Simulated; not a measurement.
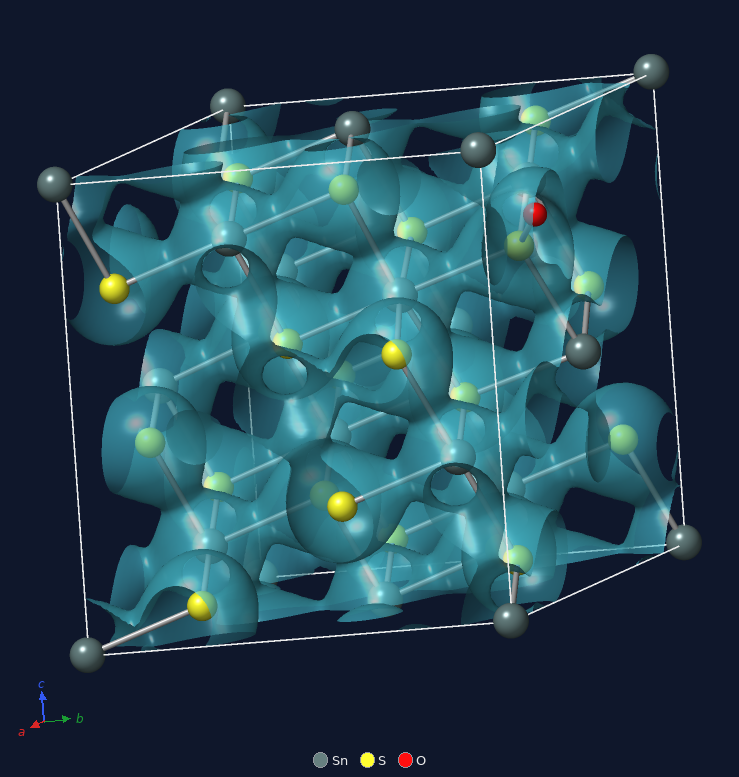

*Sn12S24O (cell with a defect). Isosurface of the valence charge density (pseudo) at 0.3 e/Å³ (cyan), seen slightly off an axis. Sticks mark near contacts.*

Computed with DFT PBE, scalar-relativistic, plane waves, PAW.

The density is the valence pseudo-density of a PAW calculation; it isn't the true density close to the nuclei.

Which contacts does the surface bridge?

Answer. At this value the density is joined into sheets; it holds about 80 % of the electrons treated as valence (semicore included). It bridges the sampled S–O (1.50 Å), Sn–S (2.54 Å), Sn–S (2.59 Å) and Sn–S (2.65 Å) contacts, where the density stays above the isovalue. On the grid the lowest density along these lines, outside the cores, is 1.9 e/Å³ (S–O, 1.50 Å), 0.46 e/Å³ (Sn–S, 2.54 Å), 0.43 e/Å³ (Sn–S, 2.59 Å) and 0.4 e/Å³ (Sn–S, 2.65 Å).

Timing: the PBE relaxation behind this (37 atoms in its input) took 17 min (wall time) on 4 threads of Arm Neoverse V1, with a peak memory of 3.5 GiB. The host was shared, so the time is rough. The program was a development build.
